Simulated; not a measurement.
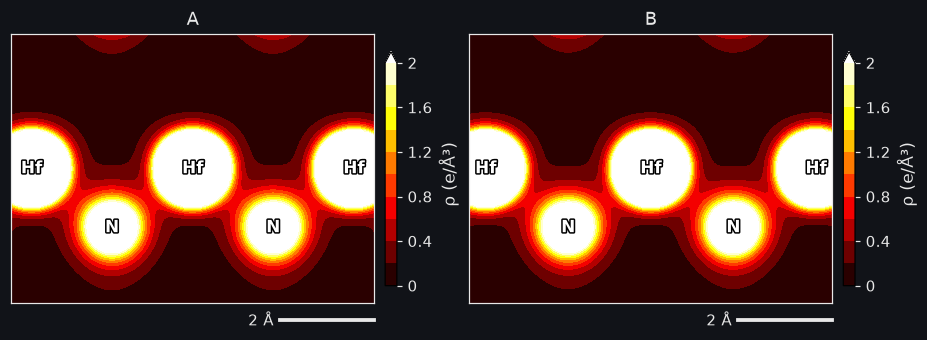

HfN. The valence charge density (pseudo) of two cells that differ in size and shape, on the (101̄) plane of each (indices in the axes of the calculation cell), at one length scale and on one colour scale: B has 15.5 Å³ an atom and A 14.8.

The calculation used DFT PBE, scalar-relativistic, plane waves, PAW.

Core electrons are frozen (PAW), and the valence fields are smoothed inside the atomic spheres.

The larger cell:

```yaml
crystal:
  lattice:
    - [0.00000, 2.51619, 2.45482]
    - [2.51619, 0.00000, 2.45482]
    - [2.51619, 2.51619, 0.00000]
  atoms:
    - { symbol: Hf, position: [0.00000, 0.00000, 0.00000] }
    - { symbol: N, position: [0.75000, 0.75000, 0.75000] }
```

The smaller cell: a = 3.431 Å, b = 3.431 Å, c = 3.558 Å, α = 58.76°, β = 58.76°, γ = 62.48°.

**What does the compression do to the bonding and the properties?**

From the larger cell to the smaller, the shortest Hf–N contact goes from 2.16 to 2.13 Å, and the density at its midpoint from 0.68 to 0.74 e/Å³; the pressure goes from −8 to 0.8 GPa.

Cost: of two timed runs behind this (PBE single point; inputs of 2 atoms), the shorter took 32 s of wall time and the longer 39 s, on one thread of Intel Xeon at 2.7 GHz. The hosts were shared with other jobs. The program was a development build.
